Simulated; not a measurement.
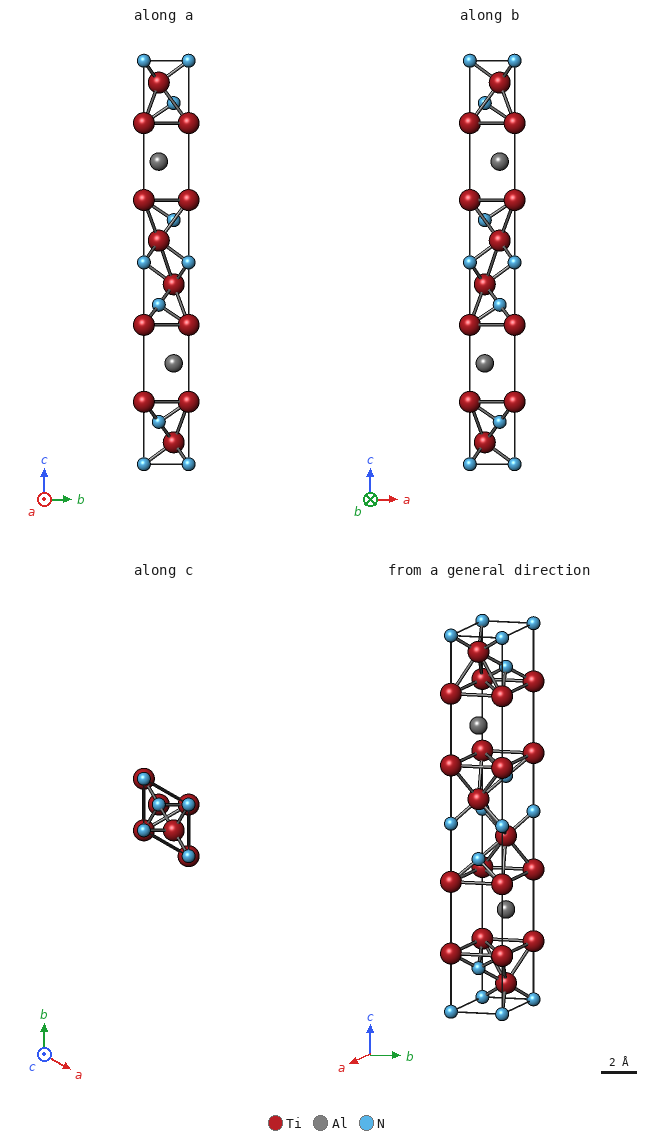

We look at a ball-and-stick model of the crystal along the a axis, along the b axis, along the c axis and from a general direction. The edges of the conventional unit cell are marked.

Unit-cell dimensions: a = 2.99 Å, b = 2.99 Å, c = 23.40 Å, α = 90.00°, β = 90.00°, γ = 120.00°.

**What is the chemical formula?**

Ti₄AlN₃. The cell holds 8 Ti, 2 Al, 6 N, counting shared atoms by their share.

**State the space group and its number.**

P6_3/mmc (No. 194), with Ti on 4e, Ti on 4f, Al on 2c, N on 2a and N on 4f.

The initial geometry was a structure as deposited in the Crystallography Open Database. Earlier steps of the study may have refined or changed the cell and positions. It was run through an electronic-structure code as a DFT input.

The run behind this (16 atoms in its input) took 13 s of wall time on 4 threads of Intel Xeon Platinum 8259CL (Skylake/Cascade Lake), with a peak memory of 1 GiB. The host was shared with other jobs. The program was a development build.
